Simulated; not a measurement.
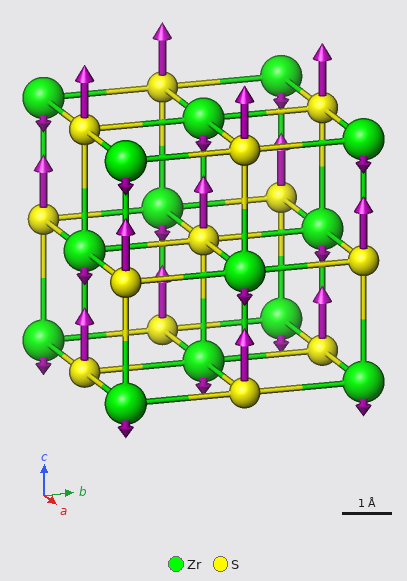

One vibrational mode of a crystal of ZrS at the zone centre. The purple arrows give the relative displacements of the atoms. A ball-and-stick model of the conventional cell (4 times the calculation's cell), seen slightly off an axis. Lengths and directions refer to the drawn axes.

Level of theory: DFT PBE, scalar-relativistic, plane waves, PAW.

The input:
```yaml
crystal:
  lattice:
    - [0.0, 2.6158366476, 2.6158366476]
    - [2.6158366476, 0.0, 2.6158366476]
    - [2.6158366476, 2.6158366476, 0.0]
  atoms:
    - { symbol: Zr, position: [0.0, 0.0, 0.0] }
    - { symbol: S, position: [0.5, 0.5, 0.5] }
basis:
  ecutwfc: 420
kpoints:
  mp_grid: { grid: [16, 16, 16] }
hamiltonian:
  xc: pbe
scf:
  occupations: { method: fermi_dirac, width: 0.15 }
output:
  eigenvalues: true
phonons:
  method: dfpt
  eigenvectors: true
  qmesh: [4, 4, 4]
  temperatures: { t_max: 1000, t_step: 100 }
  qpath:
    path:
      - [[0.0, 0.0, 0.0], [0.5, 0.0, 0.5], [0.625, 0.25, 0.625]]
      - [[0.375, 0.375, 0.75], [0.0, 0.0, 0.0], [0.5, 0.5, 0.5], [0.5, 0.25, 0.75], [0.5, 0.0, 0.5]]
    npoints: 8
```

Command:
```bash
dft run input.yaml --threads 2 --pin off --max-ram 7168MiB --backend cpu --events-out ev --progress --plain --runs-dir out
```

The frequencies depend somewhat on the k-mesh and the smearing.

Give the symmetry, activity and frequency of this mode.

Answer. This is the T₁u mode (triply degenerate; one member of the set is drawn) at 237 cm⁻¹, the only optical level, infrared-active by symmetry. The S sublattice moves against the Zr sublattice, along c; it stretches short S–Zr bonds (2.62 Å); the kinetic energy is shared as S 74 %, Zr 26 %. In this calculation the crystal has no gap, so free carriers would screen its infrared response.

The PBE phonon run behind this took 15 min of wall time on 2 threads of Arm Neoverse V1, with a peak memory of 4.1 GiB. The host was shared, so the time is rough. The program was a development build.
